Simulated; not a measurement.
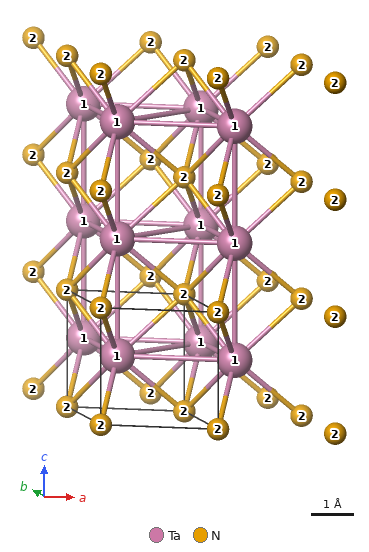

The starting point is a symmetric starting cell of TaN. The picture is a ball-and-stick view of the cell of the calculation, repeated 2 × 2 × 3 with one cell outlined, seen slightly off an axis.

These are results of DFT PBE, scalar-relativistic, plane waves, PAW, not measurements. (plane-wave cutoff 420 eV; k-point mesh 18 × 18 × 14; occupations gaussian; smearing width 0.1 eV; no spin polarisation)

The variant: The cell is strained by −1.3 % along c and +0.2 % across it (volume −1.0 %) and atoms are displaced by 0.15 Å relative to the cell: N2 0.15 Å along −c, Ta1 0.15 Å along +c. No relaxation follows. The starting cell wasn't computed here and needn't be at equilibrium, so the pressure needn't be due to the change alone.

The input:
```yaml
crystal:
  lattice:
    - [2.9427584166, 0.0, 0.0]
    - [-1.4713792083, 2.548503546, 0.0]
    - [0.0, 0.0, 2.84442546]
  atoms:
    - { symbol: Ta, position: [0.3333333333, 0.6666666667, 0.5520291363] }
    - { symbol: "N", position: [0.0, 0.0, -0.0520291363] }
basis:
  ecutwfc: 420
kpoints:
  mp_grid: { grid: [18, 18, 14] }
hamiltonian:
  xc: pbe
scf:
  occupations: { method: gaussian, width: 0.1 }
output:
  forces: true
  stress: true
  eigenvalues: true
```

Command:
```bash
dft run input.yaml --threads 1 --pin off --max-ram 1331MiB --backend cpu --events-out ev --progress --plain --runs-dir out
```

**What does the calculation give for the changed structure?**

The pressure is 27.6 GPa (not all of it need come from the change, since the unchanged cell can be under pressure at this level too). The principal stresses (compression positive) are 33.3 GPa along c and 24.8 GPa across it. The largest forces, 5 eV/Å, act on Ta1 and N2; on N2 it points along +c. The forces point straight back along the displacements (cosine −1.00). Some distances before and after: N–Ta 2.226 → 2.038 to 2.416 Å, Ta–Ta 2.883 → 2.844 Å, Ta–Ta 2.938 → 2.943 Å. The space group (tolerance 0.01 Å) goes from P-6m2 (No. 187) to P3m1 (No. 156).

Drawn alike, the variant:

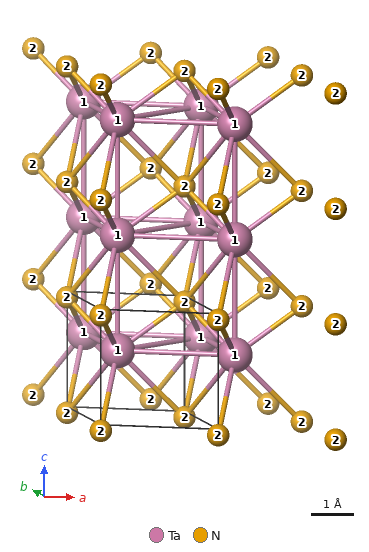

Cost: the PBE single point behind this (2 atoms in its input) took 23 s (wall time) on one thread (processor not recorded). The program was a development build.
